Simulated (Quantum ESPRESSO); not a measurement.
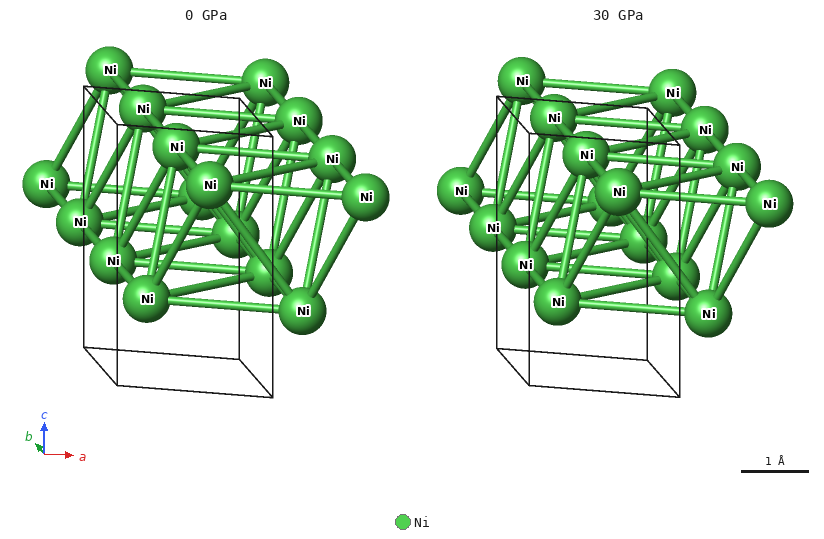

Crystalline Ni (set up in P6_3/mmc), relaxed (cell and atoms) at several target pressures. The picture shows the first and the last member. Style: ball-and-stick. Shown: the cell of the calculation, repeated 2 × 4 × 1 with one cell outlined, slightly off an axis.

Computed with Quantum ESPRESSO 7.5: PBEsol, GBRV 1.5 PBEsol. Set-up: plane-wave cutoff 707.5 eV; k-point mesh 10 × 10 × 6; occupations fermi-dirac; smearing width 0.05 eV; collinear spin.

```csv
pressure (GPa),volume (Å³/atom),a (Å),c (Å)
0,10.418,2.449,4.012
2,10.329,2.442,4.001
5,10.204,2.432,3.984
10,?,?,?
20,9.683,2.390,3.914
30,9.406,2.367,3.876
```

Question: One row is withheld. What does the calculation give there?

Answer: Murnaghan's form V = V₀(1 + B′P/B₀)^(−1/B′), with V₀ = 10.418 Å³ from the row at zero pressure, fits the other rows with B₀ = 230 GPa and B′ = 4.64 (largest miss 0.002 Å³). At 10 GPa it gives 10.418 × (1 + 4.64 × 10/230)^(−1/4.64) = 10.013 Å³ per atom. The calculation gives 10.013 Å³/atom (a = 2.417 Å, c = 3.959 Å). The estimate is right to the digits shown. From the first member to the last: Ni–Ni 2.449 → 2.367 Å.

The whole series:

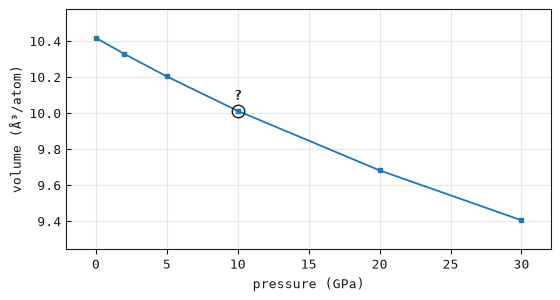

Whether another phase lies lower wasn't checked.

Limits of the set-up: only the magnetic order of this start and cell was tried (total moment 1.4 μB per cell).

Timing: 6 timed runs behind this (PBEsol cell relaxation; inputs of 2 atoms) took 1.9 to 2.4 min of wall time each (median 2 min), on 2 MPI ranks of Arm Neoverse V2. Launch command: `OMP_NUM_THREADS=1 mpirun -n 2 pw.x -nk 2 -in pw.in > pw.out`. The hosts were shared with other jobs.
